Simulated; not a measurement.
Single-point calculation, with input and output: Ni (part 3 of 3)

Ni (Fm-3m, 3 atoms in the cell); DFT, LDA, PAW, plane waves, scalar-relativistic; cutoff 420 eV, 6×8×5 k-mesh, Fermi–Dirac smearing of 0.1 eV, non-collinear spins. The structure derives from an entry of the Crystallography Open Database. It belongs to a series of runs on one base structure; here: flat spiral with wave vector (0 1 0) of the cell.

Geometry of the input (Å; fractional positions):
```
1.7673  1.7673  3.5347
3.5347  1.7673  1.7673
3.5347  5.3021  1.7673
Ni 0.0000  0.0000  0.0000
Ni 0.3333  0.6667  0.6667
Ni 0.6667  0.3333  0.3333
```

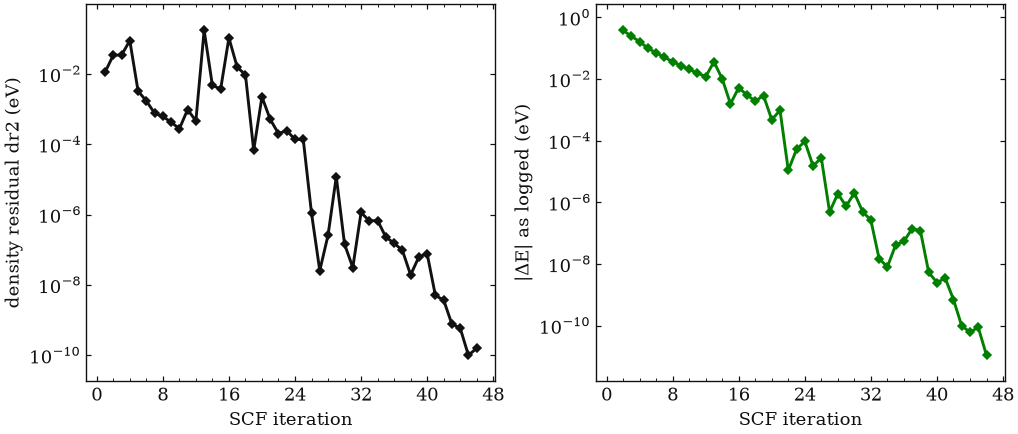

*Convergence of the self-consistent field: density residual dr2 and size of the energy change against the SCF iteration.*

The residual falls unevenly and jumps up by a factor of two or more 10 times on the way down.

```
No search for a lower state was made along the close's negative reading: the deck asks for none (scf.lower_state_search: off) (following: asked_to_warn; scf.lower_state_search in the input reference).
SCF converged after 46 iterations
Magnetization: |M| = 0.0000 μB,  M = (+0.0000, +0.0000, +0.0000) μB
Absolute magnetization: 0.0000 μB (∫|m|, with the PAW one-centre terms)
  site 0: m = (+0.0000, +0.0000, +0.0000) μB, |m| = 0.0000 μB  (R = 1.03 Å)
  site 1: m = (+0.0000, +0.0000, +0.0000) μB, |m| = 0.0000 μB  (R = 1.03 Å)
  site 2: m = (+0.0000, +0.0000, +0.0000) μB, |m| = 0.0000 μB  (R = 1.03 Å)
Free energy (F): -17319.946611 eV
Harris-Foulkes:  -17319.946611 eV  (|F-HF|=1.56e-10)
Internal energy: -17319.679635 eV  (E = F + TS)
E sigma→0 (E₀):  -17319.813123 eV
Entropy (-TS):   -0.266976 eV (-88.992 meV/atom)
Fermi energy:    17.231048 eV
--- Per-component energies (eV) ---
  E_band       = -879.362537
  E_kinetic    = 847.994588
  E_local      = -10391.687216  (includes V_loc(G=0)·N_el)
  E_nonlocal   = 1916.173862
  E_hartree    = 4326.199487
  E_xc         = -253.059585
  E_vxc        = -327.574511  (∫ρ·V_xc dr)
  E_paw        = -4689.197802  (= ΣΔE_a)
  E_vpaw       = -1576.669537  (= ΣTr[D̂ρ^β])
  E_aug_tail   = 0.001176  (compensation charges beyond the density's cutoff)
  E_ewald      = -9077.406507
  E_core_change = 1.302361  (= ΣΔE_core)
  E_smearing   = -0.266976  (= −TS)
  E_closure    = 0.000000  (closes the sum)
  Σ components = -17319.946611   (vs F -17319.946611, Δ=0.00e0)
--- Forces (eV/Å), atoms counted from 1 ---
  atom   1  Ni    -0.00000024     0.00000002    -0.00000023
  atom   2  Ni    -0.00000116     0.00000002    -0.00000115
  atom   3  Ni     0.00000140    -0.00000004     0.00000139
  max |Σ_I F_I| component: 6.32e-12 eV/Å
--- Stress (GPa, compression-positive) ---
      -19.709587      -0.163965      -0.087860
       -0.163965     -19.862427      -0.196210
       -0.087860      -0.196210     -19.916834
  P = ⅓ Tr σ = -19.8296 GPa (-198.296 kbar)
--- Band table (eV; the first three rows and the last of 122) ---
  k-point 0: bands = ["-84.9718", "-84.9718", "-84.9303", "-84.9303", "-84.9303", "-84.9303", "-45.8224", "-45.8223", "-45.8223", "-45.8223", "-45.8111", "-45.8111", "-45.8111", "-45.8111", "-45.7212", "-45.7212", "-45.7212", "-45.7212", "-45.6769", "-45.6769", "-45.6671", "-45.6671", "-45.6640", "-45.6640", "8.3819", "8.3819", "14.0248", "14.0248", "14.0248", "14.0248", "14.2002", "14.2003", "14.2003", "14.2003", "15.1289", "15.1289", "15.1289", "15.1289", "15.3556", "15.3556", "15.3608", "15.3608", "15.3631", "15.3631", "16.3614", "16.3614", "16.3614", "16.3614", "16.4724", "16.4724", "16.4764", "16.4764", "16.9203", "16.9203", "16.9203", "16.9203", "22.1585", "22.1585", "22.1585", "22.1585", "24.8463", "24.8463", "24.8463", "24.8463", "27.7902", "27.7902"]
  k-point 1: bands = ["-84.9667", "-84.9667", "-84.9341", "-84.9341", "-84.9316", "-84.9316", "-45.8641", "-45.8641", "-45.8447", "-45.8447", "-45.7747", "-45.7747", "-45.7500", "-45.7500", "-45.7246", "-45.7246", "-45.7095", "-45.7095", "-45.6947", "-45.6947", "-45.6823", "-45.6823", "-45.6742", "-45.6742", "9.0060", "9.0060", "13.5645", "13.5645", "13.6813", "13.6813", "14.1910", "14.1911", "14.6978", "14.6978", "15.1652", "15.1652", "15.2781", "15.2781", "15.3462", "15.3462", "15.5084", "15.5084", "15.5164", "15.5164", "15.8522", "15.8522", "16.2562", "16.2562", "16.3164", "16.3164", "16.5291", "16.5291", "17.0128", "17.0128", "17.2216", "17.2216", "20.2268", "20.2268", "20.7071", "20.7071", "23.8216", "23.8216", "24.9669", "24.9669", "30.6747", "30.6747"]
  k-point 2: bands = ["-84.9541", "-84.9541", "-84.9403", "-84.9403", "-84.9380", "-84.9380", "-45.8888", "-45.8888", "-45.8253", "-45.8252", "-45.7622", "-45.7622", "-45.7323", "-45.7323", "-45.7143", "-45.7143", "-45.7040", "-45.7040", "-45.7014", "-45.7014", "-45.6991", "-45.6991", "-45.6937", "-45.6937", "10.7229", "10.7229", "12.7569", "12.7569", "12.8918", "12.8918", "14.3884", "14.3884", "14.7336", "14.7336", "15.2527", "15.2527", "15.2876", "15.2876", "15.3960", "15.3960", "15.6020", "15.6020", "15.8118", "15.8118", "16.0369", "16.0369", "16.3022", "16.3022", "16.3489", "16.3489", "16.7772", "16.7772", "17.1583", "17.1583", "17.1721", "17.1722", "17.6244", "17.6244", "18.0982", "18.0982", "23.1590", "23.1590", "28.7034", "28.7034", "33.4584", "33.4584"]
  k-point 121: bands = ["-84.9548", "-84.9548", "-84.9490", "-84.9490", "-84.9287", "-84.9287", "-45.8702", "-45.8702", "-45.7964", "-45.7964", "-45.7751", "-45.7751", "-45.7506", "-45.7506", "-45.7459", "-45.7459", "-45.7196", "-45.7196", "-45.6976", "-45.6976", "-45.6841", "-45.6841", "-45.6787", "-45.6787", "10.6589", "10.6589", "11.5620", "11.5620", "13.0004", "13.0004", "13.5983", "13.5983", "14.7853", "14.7853", "14.8790", "14.8790", "15.4295", "15.4295", "15.5517", "15.5517", "15.7214", "15.7214", "15.7816", "15.7816", "16.2477", "16.2477", "16.2940", "16.2940", "16.8493", "16.8493", "17.1592", "17.1592", "17.2132", "17.2132", "17.2320", "17.2320", "17.3082", "17.3082", "19.2150", "19.2150", "27.4522", "27.4522", "30.7762", "30.7762", "31.8254", "31.8254"]
```

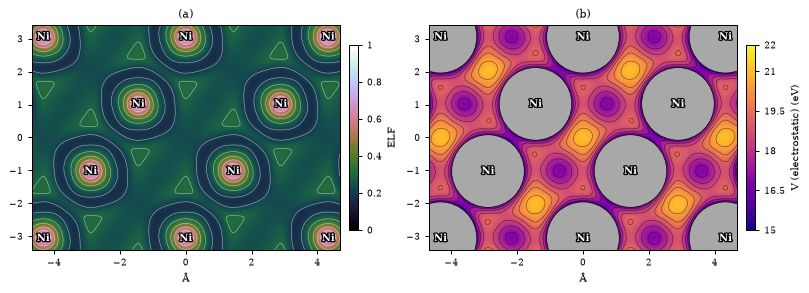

*(a) electron localisation function; (b) electrostatic potential energy of an electron on the (011̄) plane of the calculation cell. Grey discs, where drawn, cover atomic cores.*

Atoms in the plane: Ni. Ni–Ni (2.50 Å): the ELF is about 0.25 at the midpoint; no localised pair between them. The strong features right at Ni lie inside the PAW spheres (semicore, d or f shells) and say nothing about bonding. Outside the cores the potential energy rises away from the atoms and is highest about 1.7 Å from the nearest atoms; outside the discs it spans about 5 eV, and its zero is arbitrary. The plotted fields are those of the smooth pseudo-waves, so they aren't physical inside the PAW spheres.

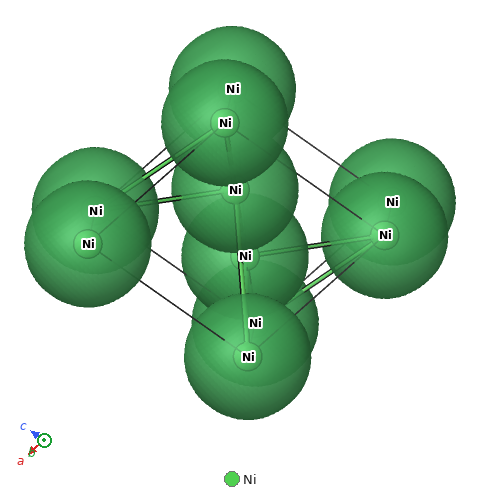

*Isosurface of the valence charge density (pseudo) at 0.5 e/Å³ (green), seen at an oblique angle. Sticks mark near contacts. The outline is the calculation cell.*

At this value the density breaks into separate islands; it holds about 85 % of the electrons treated as valence (semicore included). It is pinched off along the Ni–Ni (2.50 Å) contacts. On the grid the lowest density along these lines, outside the cores, is 0.31 e/Å³ (Ni–Ni, 2.50 Å).

Cost: the run behind this (3 atoms in its input) needed 1.8 min of wall time on 4 threads of Arm Neoverse V2, with a peak memory of 0.72 GiB. Command: `dft run input.yaml --threads 4 --pin off --max-ram 9216MiB --backend cpu --events-out ev --progress --plain --runs-dir out`. The host was shared, and the program was a development build.
